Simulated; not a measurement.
**Geometry relaxation, with input and output: Cd$_{16}$Te$_{15}$As (part 1 of 4)**

The run: geometry relaxation of Cd$_{16}$Te$_{15}$As (defect cell, 32 atoms in the cell). Method and program: DFT PBE, scalar-relativistic, plane waves, PAW, spin-polarised.

The structure derives from an entry of the Crystallography Open Database.

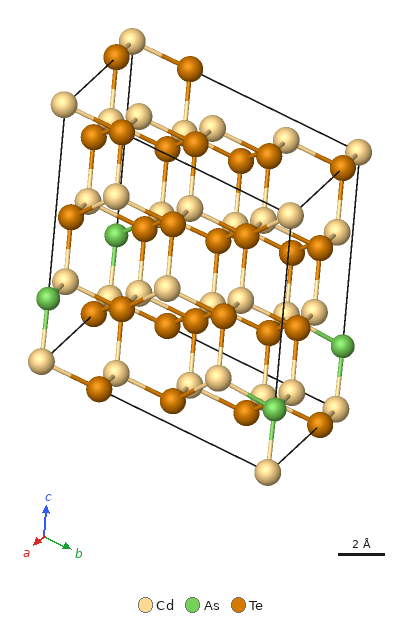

Figure 1. The input geometry (ball-and-stick view of the cell of the calculation, seen slightly off an axis). Near neighbours in the crystal (not all of them lie inside the picture): Cd has 1 As at 2.80 to 2.93 Å and 3 Te at 2.77 to 2.93 Å; Cd has 4 Te at 2.87 Å; As has 4 Cd at 2.80 to 2.93 Å; Te has 4 Cd at 2.77 to 2.93 Å.

### The input
```yaml
crystal:
  lattice:
    - [-6.617373249, 6.617373249, -6.617373249]
    - [-6.617373249, -6.617373249, 6.617373249]
    - [6.617373249, 6.617373249, 6.617373249]
  atoms:
    - { symbol: Cd, position: [0.0010650516, -0.0050684197, -0.0021210551], spin: 0.2 }
    - { symbol: Cd, position: [0.75, 0.25, 0.0] }
    - { symbol: Cd, position: [0.7514707042, 0.0010389832, 0.2498713207], spin: 0.2 }
    - { symbol: Cd, position: [0.5, 0.5, 0.0] }
    - { symbol: Cd, position: [0.5, 0.25, 0.25] }
    - { symbol: Cd, position: [0.5, 0.0, 0.5] }
    - { symbol: Cd, position: [0.25, 0.75, 0.0] }
    - { symbol: Cd, position: [0.25, 0.5, 0.25] }
    - { symbol: Cd, position: [0.2422640447, 0.2473124919, 0.4909977495], spin: 0.2 }
    - { symbol: Cd, position: [0.25, 0.0, 0.75] }
    - { symbol: Cd, position: [0.0027490308, 0.7506816479, 0.2597135617], spin: 0.2 }
    - { symbol: Cd, position: [0.0, 0.5, 0.5] }
    - { symbol: Cd, position: [0.0, 0.25, 0.75] }
    - { symbol: Cd, position: [0.75, 0.75, 0.5] }
    - { symbol: Cd, position: [0.75, 0.5, 0.75] }
    - { symbol: Cd, position: [0.5, 0.75, 0.75] }
    - { symbol: As, position: [0.0013096665, 0.0002879505, 0.2451118274], spin: 0.2 }
    - { symbol: Te, position: [0.75, 0.25, 0.25] }
    - { symbol: Te, position: [0.75, 0.0, 0.5] }
    - { symbol: Te, position: [0.5, 0.5, 0.25] }
    - { symbol: Te, position: [0.5, 0.25, 0.5] }
    - { symbol: Te, position: [0.5, 0.0, 0.75] }
    - { symbol: Te, position: [0.25, 0.75, 0.25] }
    - { symbol: Te, position: [0.25, 0.5, 0.5] }
    - { symbol: Te, position: [0.25, 0.25, 0.75] }
    - { symbol: Te, position: [0.25, 0.0, 0.0] }
    - { symbol: Te, position: [0.0, 0.75, 0.5] }
    - { symbol: Te, position: [0.0, 0.5, 0.75] }
    - { symbol: Te, position: [0.0, 0.25, 0.0] }
    - { symbol: Te, position: [0.75, 0.75, 0.75] }
    - { symbol: Te, position: [0.75, 0.5, 0.0] }
    - { symbol: Te, position: [0.5, 0.75, 0.0] }
  host:
    lattice:
      - [0.0, 3.3086866245, 3.3086866245]
      - [3.3086866245, 0.0, 3.3086866245]
      - [3.3086866245, 3.3086866245, 0.0]
    atoms:
      - { symbol: Cd, position: [0.0, 0.0, 0.0] }
      - { symbol: Te, position: [0.25, 0.25, 0.25] }
basis:
  ecutwfc: 420
  xc_grid: 2
kpoints:
  mp_grid: { grid: [2, 2, 2], shift: [0.5, 0.5, 0.5] }
hamiltonian:
  xc: pbe
scf:
  occupations: { method: gaussian, width: 0.01 }
output:
  forces: true
  stress: false
  eigenvalues: true
  populations: true
  charged_corrections:
    defect_position: [0.0, 0.0, 0.25]
    epsilon: [[12.5827, 0.0, 0.0], [0.0, 12.5827, 0.0], [0.0, 0.0, 12.5827]]
  write_density: true
  write_potential: true
  elf: true
  volumetric_format: npy
magnetization:
  spin_polarized: true
relax:
  adjacent_minimum: "off"
  f_tol: 0.025
  max_steps: 60
```

Run on 8 threads of Intel Xeon @ 2.10GHz (Emerald Rapids), 189 GiB of memory available, shared host.

Launched with:
```bash
dft run input.yaml --threads 8 --pin off --max-ram 22528MiB --backend cpu --events-out ev --progress --plain --runs-dir out
```

### What the program printed
```
Engine: dft, x86_64-unknown-linux-gnu
Pseudopotentials: kind: paw
Pseudopotential: Cd, paw, valence charge 20, recommended cutoff 420 eV (normal), Cd.paw
Pseudopotential: As, paw, valence charge 15, recommended cutoff 420 eV (normal), As.paw
Pseudopotential: Te, paw, valence charge 16, recommended cutoff 420 eV (normal), Te.paw
Functional definition: PBE
  parameter kappa = 0.804
  parameter beta = 0.06672455060314922
  exchange = pbe_x(kappa = kappa, mu = beta*pi^2/3)
  correlation = pbe_c(beta = beta)
Crystal: 32 atoms, lattice volume = 1159.089 Å³
Basis set: ecut = 420 eV, 22663 PW (Γ), exchange–correlation on 160×160×160 points (8 copies of the dense FFT grid, shifted against one another)
Bands: 346, of which v1, the nominal top of the filled ones, is band 288 counted from 1 (287 counted from 0)
Symmetry: 1 space group operations
Space group: P1 (ITA 1), of the structure as read, at distance tolerance 1.1e-4 Å
Magnetic group: BNS 1.1 (UNI 1), of the structure as read, at distance tolerance 1.1e-4 Å
k-points: 4 of 8 (time reversal used)
Non-local potential: Cd, projectors of the file, l = 0: 3, l = 1: 2, l = 2: 2, l = 3: 1
Non-local potential: As, projectors of the file, l = 0: 2, l = 1: 2, l = 2: 3, l = 3: 1
Non-local potential: Te, projectors of the file, l = 0: 2, l = 1: 2, l = 2: 2, l = 3: 2
PAW form: soft (Blöchl's): semilocal exchange-correlation on the pseudo side does not see the compensation charge
PAW one-centre angular grid: Cd, 590 points (default); XC on 64 Gauss nodes
PAW one-centre angular grid: As, 590 points (default); XC on 64 Gauss nodes
PAW one-centre angular grid: Te, 590 points (default); XC on 64 Gauss nodes
Initial density: superposition of atomic densities (chi_scale 0.1, normalization cell)
Starting moments: Σ|m| = 1 μB on 5 of 32 sites
Initial wavefunctions: pseudopotential atomic-orbital guess
Functional: x = pbe(κ = 0.804, μ = 0.2195149727645171), c = pbe(β = 0.06672455060314922)
iter 1 solved again at ethr=2.31e-3 eV; its pass at ethr=3.10e-3 eV (dr2=1.33e1 eV) is discarded
SCF iter   1: F=—  HF=-241643.415698 eV  |F-HF|=—  |Δ(HF+E_count)|=         —  Δρ=1.32e-2 (↑1.32e-2 ↓1.12e-2)  dr2=1.34e1  dr2_m=1.75e-1  M=0.546 μB ∫|m|=0.548 μB  β_m=0.30  ethr=2.31e-3  ⟨swp⟩=2.8  Hψ=13320  notcnv=0
preconditioner: auto → Resta (q_TF=auto, 2.427 Å⁻¹)  ε∞=4.1  [insulator: Δε(μ)=0.010 eV  Ē_g=10.427 eV  σ=0.010 eV  W_gap=0.53  n_scr=320 (ndim 8)  ℏωp=18.5 eV  f_vac=0.182  D(μ)=51.81/eV (n_scr^D=428)  ε∞_Penn≈4.1]
spin=Collinear: Resta preconditioning applied to the charge; magnetization (m = ρ↑ − ρ↓) channel mixes plain (no charge-response kernel on spin).
SCF iter   2: F=—  HF=-241641.038272 eV  |F-HF|=—  |Δ(HF+E_count)|=    2.38e0  Δρ=8.81e-3 (↑8.81e-3 ↓7.77e-3)  dr2=5.55e0  dr2_m=8.90e-2  M=0.515 μB ∫|m|=0.519 μB  β_m=0.30  ethr=2.31e-3  ⟨swp⟩=2.8  Hψ=3244  notcnv=0
preconditioner: auto → none  [metal: Δε(μ)=0.003 eV  Ē_g=10.606 eV  σ=0.010 eV  W_gap=0.15  n_scr=320 (ndim 8)  ℏωp=18.5 eV  f_vac=0.189  D(μ)=36.09/eV (n_scr^D=248)]
SCF iter   3: F=—  HF=-241639.632210 eV  |F-HF|=—  |Δ(HF+E_count)|=    1.41e0  Δρ=4.29e-3 (↑3.56e-3 ↓4.29e-3)  dr2=6.38e-1  dr2_m=4.62e-2  M=0.660 μB ∫|m|=0.663 μB  β_m=0.30  ethr=9.65e-4  ⟨swp⟩=3.0  Hψ=4099  notcnv=0  defer=426
SCF iter   4: F=—  HF=-241639.573098 eV  |F-HF|=—  |Δ(HF+E_count)|=   5.91e-2  Δρ=2.79e-3 (↑2.26e-3 ↓2.79e-3)  dr2=1.57e-1  dr2_m=2.42e-2  M=0.678 μB ∫|m|=0.684 μB  β_m=0.30  ethr=1.11e-4  ⟨swp⟩=3.5  Hψ=3524  notcnv=0  defer=426
SCF iter   5: F=—  HF=-241639.583782 eV  |F-HF|=—  |Δ(HF+E_count)|=   1.07e-2  Δρ=1.35e-3 (↑1.35e-3 ↓1.34e-3)  dr2=1.71e-2  dr2_m=1.44e-2  M=0.908 μB ∫|m|=0.914 μB  β_m=0.30  ethr=2.73e-5  ⟨swp⟩=2.8  Hψ=4658  notcnv=0  defer=426
SCF iter   6: F=—  HF=-241639.591508 eV  |F-HF|=—  |Δ(HF+E_count)|=   7.73e-3  Δρ=1.09e-3 (↑9.72e-4 ↓1.09e-3)  dr2=5.21e-3  dr2_m=9.62e-3  M=0.999 μB ∫|m|=1.008 μB  β_m=0.30  ethr=2.98e-6  ⟨swp⟩=2.0  Hψ=3408  notcnv=0  defer=426
SCF iter   7: F=—  HF=-241639.599757 eV  |F-HF|=—  |Δ(HF+E_count)|=   8.25e-3  Δρ=7.77e-4 (↑6.80e-4 ↓7.77e-4)  dr2=1.05e-3  dr2_m=5.33e-3  M=1.000 μB ∫|m|=1.014 μB  β_m=0.30  ethr=9.06e-7  ⟨swp⟩=2.0  Hψ=3492  notcnv=0  defer=426
SCF iter   8: F=—  HF=-241639.603335 eV  |F-HF|=—  |Δ(HF+E_count)|=   3.58e-3  Δρ=5.95e-4 (↑5.14e-4 ↓5.95e-4)  dr2=5.88e-4  dr2_m=3.17e-3  M=1.000 μB ∫|m|=1.018 μB  β_m=0.30  ethr=1.83e-7  ⟨swp⟩=2.0  Hψ=3454  notcnv=0  defer=426
Mixer restart at iter 8: flushing history
spin-set hold released at iteration 8 (site moments contracting): the magnetisation degrees of freedom join the quasi-Newton model from the next iteration; the mixer history was flushed
SCF iter   9: F=—  HF=-241639.605354 eV  |F-HF|=—  |Δ(HF+E_count)|=   2.02e-3  Δρ=4.50e-4 (↑3.90e-4 ↓4.50e-4)  dr2=2.79e-4  dr2_m=1.82e-3  M=1.000 μB ∫|m|=1.022 μB  β_m=0.65  ethr=1.02e-7  ⟨swp⟩=2.0  Hψ=3587  notcnv=0  defer=426
SCF iter  10: F=—  HF=-241639.609849 eV  |F-HF|=—  |Δ(HF+E_count)|=   4.49e-3  Δρ=3.92e-4 (↑9.74e-5 ↓3.92e-4)  dr2=7.50e-3  dr2_m=4.82e-4  M=1.000 μB ∫|m|=1.038 μB  β_m=0.39  ethr=4.86e-8  ⟨swp⟩=3.0  Hψ=5606  notcnv=0  defer=426  recentre
SCF iter  11: F=—  HF=-241639.608853 eV  |F-HF|=—  |Δ(HF+E_count)|=   9.96e-4  Δρ=1.47e-4 (↑8.10e-5 ↓1.47e-4)  dr2=1.47e-4  dr2_m=1.28e-4  M=1.000 μB ∫|m|=1.037 μB  β_m=0.66  ethr=4.86e-8  ⟨swp⟩=2.8  Hψ=4390  notcnv=0  defer=426
SCF iter  12: F=—  HF=-241639.609463 eV  |F-HF|=—  |Δ(HF+E_count)|=   6.11e-4  Δρ=1.95e-4 (↑4.34e-5 ↓1.95e-4)  dr2=1.55e-3  dr2_m=1.22e-4  M=1.000 μB ∫|m|=1.041 μB  β_m=0.66  ethr=2.56e-8  ⟨swp⟩=2.9  Hψ=5318  notcnv=0  defer=426
SCF iter  13: F=—  HF=-241639.609444 eV  |F-HF|=—  |Δ(HF+E_count)|=   1.97e-5  Δρ=7.39e-5 (↑2.19e-5 ↓7.39e-5)  dr2=1.02e-4  dr2_m=2.13e-5  M=1.000 μB ∫|m|=1.042 μB  β_m=0.66  ethr=2.56e-8  ⟨swp⟩=2.8  Hψ=4655  notcnv=0  defer=426
SCF iter  14: F=—  HF=-241639.609500 eV  |F-HF|=—  |Δ(HF+E_count)|=   5.61e-5  Δρ=3.39e-5 (↑2.33e-5 ↓3.39e-5)  dr2=9.04e-5  dr2_m=5.44e-6  M=1.000 μB ∫|m|=1.043 μB  β_m=0.55  ethr=1.77e-8  ⟨swp⟩=2.5  Hψ=4101  notcnv=0  defer=426
SCF iter  15: F=—  HF=-241639.609504 eV  |F-HF|=—  |Δ(HF+E_count)|=   4.51e-6  Δρ=3.53e-5 (↑1.33e-5 ↓3.53e-5)  dr2=2.81e-5  dr2_m=5.61e-6  M=1.000 μB ∫|m|=1.043 μB  β_m=0.59  ethr=1.57e-8  ⟨swp⟩=2.0  Hψ=3586  notcnv=0  defer=426
SCF iter  16: F=—  HF=-241639.609515 eV  |F-HF|=—  |Δ(HF+E_count)|=   1.08e-5  Δρ=2.88e-5 (↑1.17e-5 ↓2.88e-5)  dr2=1.74e-5  dr2_m=3.56e-6  M=1.000 μB ∫|m|=1.043 μB  β_m=0.61  ethr=2.72e-9  ⟨swp⟩=18.2  Hψ=26329  notcnv=0
SCF iter  17: F=—  HF=-241639.609527 eV  |F-HF|=—  |Δ(HF+E_count)|=   1.22e-5  Δρ=1.94e-5 (↑8.73e-6 ↓1.94e-5)  dr2=1.12e-5  dr2_m=1.57e-6  M=1.000 μB ∫|m|=1.042 μB  β_m=0.54  ethr=2.72e-9  ⟨swp⟩=12.6  Hψ=22935  notcnv=0
SCF iter  18: F=—  HF=-241639.609532 eV  |F-HF|=—  |Δ(HF+E_count)|=   4.55e-6  Δρ=1.46e-5 (↑6.37e-6 ↓1.46e-5)  dr2=9.11e-6  dr2_m=8.74e-7  M=1.000 μB ∫|m|=1.042 μB  β_m=0.45  ethr=1.94e-9  ⟨swp⟩=11.9  Hψ=21396  notcnv=0
SCF iter  19: F=—  HF=-241639.609534 eV  |F-HF|=—  |Δ(HF+E_count)|=   1.55e-6  Δρ=1.39e-5 (↑6.88e-6 ↓1.39e-5)  dr2=3.26e-6  dr2_m=1.02e-6  M=1.000 μB ∫|m|=1.042 μB  β_m=0.55  ethr=1.58e-9  ⟨swp⟩=12.0  Hψ=21530  notcnv=0
SCF iter  20: F=—  HF=-241639.609535 eV  |F-HF|=—  |Δ(HF+E_count)|=   1.75e-6  Δρ=6.87e-6 (↑4.93e-6 ↓6.87e-6)  dr2=4.39e-7  dr2_m=3.32e-7  M=1.000 μB ∫|m|=1.042 μB  β_m=0.77  ethr=5.66e-10  ⟨swp⟩=10.5  Hψ=19014  notcnv=0
SCF iter  21: F=—  HF=-241639.609537 eV  |F-HF|=—  |Δ(HF+E_count)|=   1.65e-6  Δρ=6.70e-6 (↑2.79e-6 ↓6.70e-6)  dr2=2.53e-6  dr2_m=1.46e-7  M=1.000 μB ∫|m|=1.042 μB  β_m=0.58  ethr=7.64e-11  ⟨swp⟩=10.5  Hψ=19173  notcnv=0  recentre
SCF iter  22: F=-241639.609536 eV  HF=-241639.609537 eV  |F-HF|=3.16e-7  |Δ(HF+E_count)|=   2.82e-7  Δρ=3.37e-6 (↑2.72e-6 ↓3.37e-6)  dr2=5.44e-7  dr2_m=7.49e-8  M=1.000 μB ∫|m|=1.042 μB  ethr=7.64e-11  ⟨swp⟩=9.9  Hψ=17301  notcnv=0
SCF 1 converged in 22 iterations: F = -241639.609536 eV  dr2 = 5.44e-7
  greatest PAW one-centre occupation: 1.000 electrons in one spin orbital (limit 2), on the Cd atom at site 0 (counted from 0), in its partial waves of l = 0
relax step   1: F+E_penalty+E_count = -241639.60953634 eV  Δ(F+E_penalty+E_count) = +0.000e0 eV  max|allowed force component| = 6.603e-1 eV/Å  Δτ_max = 0.0000 Å  (22 SCF iters, dr2 threshold 1.56e-5 eV, accepted)
Initial density: handed on by an earlier stage of this run
Starting moments: Σ|m| = 1 μB on 5 of 32 sites; this step starts from the density that it was given
Initial wavefunctions: those handed on with the density
iter 1 solved again at ethr=1.76e-5 eV; its pass at ethr=3.10e-3 eV (dr2=1.01e-1 eV) is discarded
SCF iter   1: F=—  HF=-241639.925519 eV  |F-HF|=—  |Δ(HF+E_count)|=         —  Δρ=1.98e-3 (↑1.73e-3 ↓1.98e-3)  dr2=9.90e-2  dr2_m=1.99e-2  M=1.000 μB ∫|m|=1.041 μB  β_m=0.30  ethr=1.76e-5  ⟨swp⟩=2.0  Hψ=10080  notcnv=0  defer=426
preconditioner: auto → Resta (q_TF=auto, 2.427 Å⁻¹)  ε∞=3.9  [insulator: Δε(μ)=0.010 eV  Ē_g=10.874 eV  σ=0.010 eV  W_gap=0.51  n_scr=320 (ndim 8)  ℏωp=18.5 eV  f_vac=0.206  D(μ)=30.89/eV (n_scr^D=200)  ε∞_Penn≈3.9]
spin=Collinear: Resta preconditioning applied to the charge; magnetization (m = ρ↑ − ρ↓) channel mixes plain (no charge-response kernel on spin).
SCF iter   2: F=—  HF=-241639.924421 eV  |F-HF|=—  |Δ(HF+E_count)|=   1.10e-3  Δρ=1.47e-3 (↑1.24e-3 ↓1.47e-3)  dr2=4.61e-2  dr2_m=1.05e-2  M=1.000 μB ∫|m|=1.038 μB  β_m=0.65  ethr=1.72e-5  ⟨swp⟩=2.0  Hψ=2946  notcnv=0  defer=426
preconditioner: auto → none  [metal: Δε(μ)=0.006 eV  Ē_g=10.874 eV  σ=0.010 eV  W_gap=0.33  n_scr=320 (ndim 8)  ℏωp=18.5 eV  f_vac=0.206  D(μ)=32.91/eV (n_scr^D=224)]
SCF iter   3: F=—  HF=-241639.939135 eV  |F-HF|=—  |Δ(HF+E_count)|=   1.47e-2  Δρ=5.20e-4 (↑3.83e-4 ↓5.20e-4)  dr2=5.65e-2  dr2_m=3.54e-4  M=1.000 μB ∫|m|=1.033 μB  β_m=0.47  ethr=8.01e-6  ⟨swp⟩=3.0  Hψ=4154  notcnv=0  defer=426
SCF iter   4: F=—  HF=-241639.930172 eV  |F-HF|=—  |Δ(HF+E_count)|=   8.96e-3  Δρ=1.87e-4 (↑1.09e-4 ↓1.87e-4)  dr2=2.47e-3  dr2_m=1.02e-4  M=1.000 μB ∫|m|=1.032 μB  β_m=0.45  ethr=8.01e-6  ⟨swp⟩=2.9  Hψ=3443  notcnv=0  defer=426
SCF iter   5: F=—  HF=-241639.930628 eV  |F-HF|=—  |Δ(HF+E_count)|=   4.56e-4  Δρ=9.05e-5 (↑7.34e-5 ↓9.05e-5)  dr2=5.34e-4  dr2_m=3.34e-5  M=1.000 μB ∫|m|=1.032 μB  β_m=0.42  ethr=4.30e-7  ⟨swp⟩=2.0  Hψ=4231  notcnv=0  defer=426
SCF iter   6: F=—  HF=-241639.930666 eV  |F-HF|=—  |Δ(HF+E_count)|=   3.76e-5  Δρ=3.92e-5 (↑3.09e-5 ↓3.92e-5)  dr2=4.39e-5  dr2_m=8.41e-6  M=1.000 μB ∫|m|=1.032 μB  β_m=0.41  ethr=9.29e-8  ⟨swp⟩=2.0  Hψ=3386  notcnv=0  defer=426
iter 7 did not close the SCF: its close was put off for a magnetic moment that had not settled (scf_convergence_deferred on its scf_iter line)
SCF iter   7: F=-241639.930684 eV  HF=-241639.930693 eV  |F-HF|=8.56e-6  |Δ(HF+E_count)|=   2.72e-5  Δρ=2.04e-5 (↑1.73e-5 ↓2.04e-5)  dr2=1.80e-5  dr2_m=2.52e-6  M=1.000 μB ∫|m|=1.033 μB  β_m=0.37  ethr=4.74e-9  ⟨swp⟩=18.0  Hψ=25944  notcnv=0
iter 8 did not close the SCF: its close was put off for a magnetic moment that had not settled (scf_convergence_deferred on its scf_iter line)
SCF iter   8: F=-241639.930696 eV  HF=-241639.930696 eV  |F-HF|=1.30e-7  |Δ(HF+E_count)|=   3.01e-6  Δρ=1.18e-5 (↑1.00e-5 ↓1.18e-5)  dr2=2.84e-6  dr2_m=9.67e-7  M=1.000 μB ∫|m|=1.033 μB  β_m=0.37  ethr=3.13e-9  ⟨swp⟩=9.0  Hψ=18864  notcnv=0
iter 9 did not close the SCF: its close was put off for a magnetic moment that had not settled (scf_convergence_deferred on its scf_iter line)
SCF iter   9: F=-241639.930698 eV  HF=-241639.930698 eV  |F-HF|=7.23e-7  |Δ(HF+E_count)|=   1.65e-6  Δρ=6.88e-6 (↑6.11e-6 ↓6.88e-6)  dr2=3.03e-7  dr2_m=3.91e-7  M=1.000 μB ∫|m|=1.033 μB  β_m=0.45  ethr=4.95e-10  ⟨swp⟩=7.0  Hψ=16746  notcnv=0
SCF iter  10: F=-241639.930699 eV  HF=-241639.930699 eV  |F-HF|=4.67e-8  |Δ(HF+E_count)|=   1.02e-6  Δρ=4.22e-6 (↑2.79e-6 ↓4.22e-6)  dr2=3.45e-7  dr2_m=1.13e-7  M=1.000 μB ∫|m|=1.033 μB  ethr=5.27e-11  ⟨swp⟩=7.0  Hψ=17212  notcnv=0
SCF 2 converged in 10 iterations: F = -241639.930699 eV  dr2 = 3.45e-7
  greatest PAW one-centre occupation: 1.000 electrons in one spin orbital (limit 2), on the Cd atom at site 8 (counted from 0), in its partial waves of l = 0
relax step   2: F+E_penalty+E_count = -241639.93069855 eV  Δ(F+E_penalty+E_count) = -3.212e-1 eV  max|allowed force component| = 1.723e-1 eV/Å  Δτ_max = 0.1973 Å  (10 SCF iters, dr2 threshold 2.73e-5 eV, accepted)
```

The PBE relaxation behind this (32 atoms in its input) took 11 min of wall time on 8 threads of Intel Xeon at 2.1 GHz (Emerald Rapids). The machine was shared, so the time is rough. The program was a development build.
